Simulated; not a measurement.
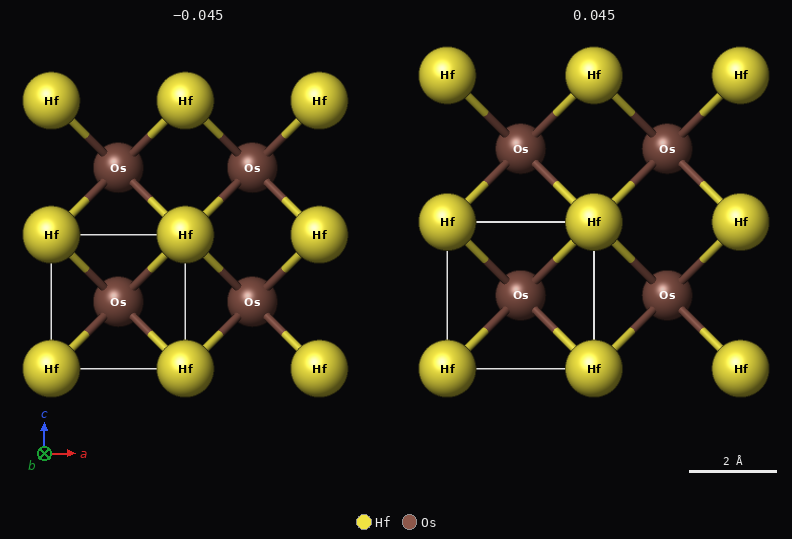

Crystalline HfOs (set up in Pm-3m), under equal strain along all axes (cell held, atoms fixed by symmetry), with energies (extrapolated to zero smearing) counted from the relaxed crystal, which is the row at zero. The picture shows the first and the last member. Style: ball-and-stick. Shown: the cell of the calculation, repeated 2 × 1 × 2 with one cell outlined, along the b axis.

Computed with an electronic-structure code: DFT PBE, scalar-relativistic, plane waves, PAW. Set-up: plane-wave cutoff 420 eV; k-point mesh 14 × 14 × 14; occupations gaussian; smearing width 0.1 eV; no spin polarisation.

| strain | energy (meV/atom) | a (Å) |
| --- | --- | --- |
| −0.045 | 253.79 | 3.114 |
| −0.03 | ? | ? |
| −0.015 | 25.47 | 3.212 |
| 0.0 | 0.00 | 3.261 |
| 0.015 | 23.25 | 3.310 |
| 0.03 | 88.63 | 3.358 |
| 0.045 | 190.30 | 3.407 |

Q: One row is withheld. What does the calculation give there?

A: A parabola through three neighbouring rows (−0.045, −0.015, 0.0) gives, with Lagrange weights, (0.3333)(253.79) + (1.0000)(25.47) + (−0.3333)(0.00) = 110.06 meV/atom. The calculation gives 107.33 meV/atom (a = 3.163 Å). The estimate is 2.73 meV/atom too high. From the first member to the last: Hf–Hf 3.114 → 3.407 Å, Hf–Os 2.697 → 2.951 Å.

The whole series:

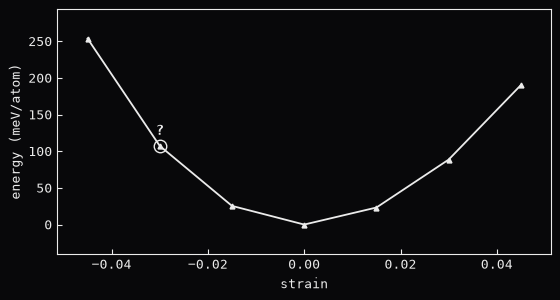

Timing: 7 of the runs behind this (PBE single point; inputs of 2 atoms) took 5.2 to 6 s of wall time each (median 5.7 s), on one thread (processor not recorded). The program was a development build.
